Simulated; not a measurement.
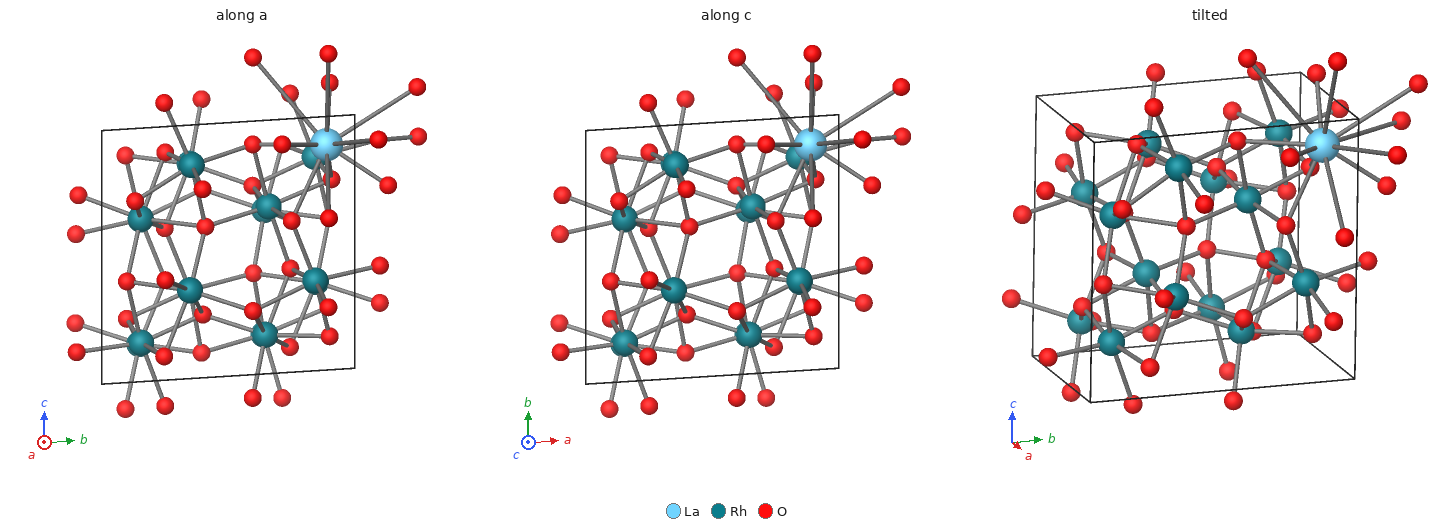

We look at a ball-and-stick model of the crystal along the a axis, along the c axis and slightly off an axis. Thin lines show the simulation cell, with boundary atoms drawn in all their periodic places. Some neighbours outside the box are added.

The composition is LaRh15O24.

**Give the coordination environment of Rh.**

Six O in a distorted octahedral arrangement. Some metal-metal contacts may not be counted.

**Describe the connectivity.**

The bonds build a three-dimensional framework.

Provenance: a structure listed in the Materials Project, repeated into a supercell with a point defect put in. The atoms were relaxed in a fixed cell with the program, DFT, PBE, plane-wave PAW, scalar-relativistic.

At this level of theory the cell isn't at rest (compressed, at 12 GPa), so its distances can differ from those at equilibrium, the more so the softer the solid.

The run behind this (40 atoms in its input) took 21 min of wall time on one thread of Arm Neoverse V1. Launch command: `dft run input.yaml --threads 1 --pin off --max-ram 3072MiB --backend cpu --events-out ev --progress --plain --runs-dir out`. The host was shared, and the program was a development build.
